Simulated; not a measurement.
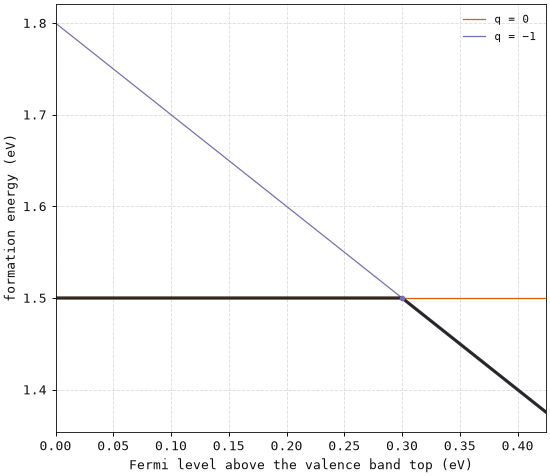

Computed with an electronic-structure code: charge states of a point defect in a periodic supercell, each relaxed, energies over the elements' standard states with the Fermi level at the host's valence band top, point-charge and potential alignment terms added, no band filling term, levels over that top; plane waves with PAW datasets; energies extrapolated to zero smearing. Level: PBEsol, allowed.

host atoms in supercell 32; wave cutoff 420 eV; k mesh 3×3×3; occupations Gaussian; smearing width 0.02 eV; k shift (0, 0, 0) (mesh steps); start displacement 0.06 Å; defect kind substitution; removed element As; added element Sn; defect place (0.75, 0.75, 0.75) (fraction of the host cell vector); host gap 0.425 eV; static dielectric xx yy zz (16.2, 16.2, 16.2).

Structure:
```yaml
crystal:
  lattice:
    - [0.00000, 2.82900, 2.82900]
    - [2.82900, 0.00000, 2.82900]
    - [2.82900, 2.82900, 0.00000]
  atoms:
    - { symbol: Ga, position: [0.00000, 0.00000, 0.00000] }
    - { symbol: As, position: [0.75000, 0.75000, 0.75000] }
```

**Figure.** Formation energy of each charge state against the Fermi level for substitution (removed As, added Sn) in GaAs. The thick line follows the lowest charge state; the axis spans the host's computed gap.

The stable charge changes at 0.30 eV (0/−1) above the valence band top. Of the charges run, the lowest is 0 at the valence band top, 0 at mid-gap and −1 at the conduction band bottom, 0.42 eV higher. With the Fermi level at mid-gap the formation energy is 1.5 eV against the elements' standard states.

Caveats: a crossing between the sampled k points may be missed; charged cell in a neutralising background; coarse k mesh; narrow smearing for a metal; odd k mesh can miss points on the zone edge; potential alignment in doubt; random start near the defect, other minima possible; small supercell; starting moments lost.

Wall times with 32 atoms in the input: PBEsol single point, 53 s; PBEsol relaxation (2 runs), 9.1 to 26 min each. They ran on 4 threads of Intel Xeon at 2.1 GHz (Emerald Rapids). Launch command: `dft run input.yaml --threads 4 --pin off --max-ram 8192MiB --backend cpu --events-out ev --progress --plain --runs-dir out`. Each time covers all that its run computed. The machines were shared with other jobs. The program was a development build.
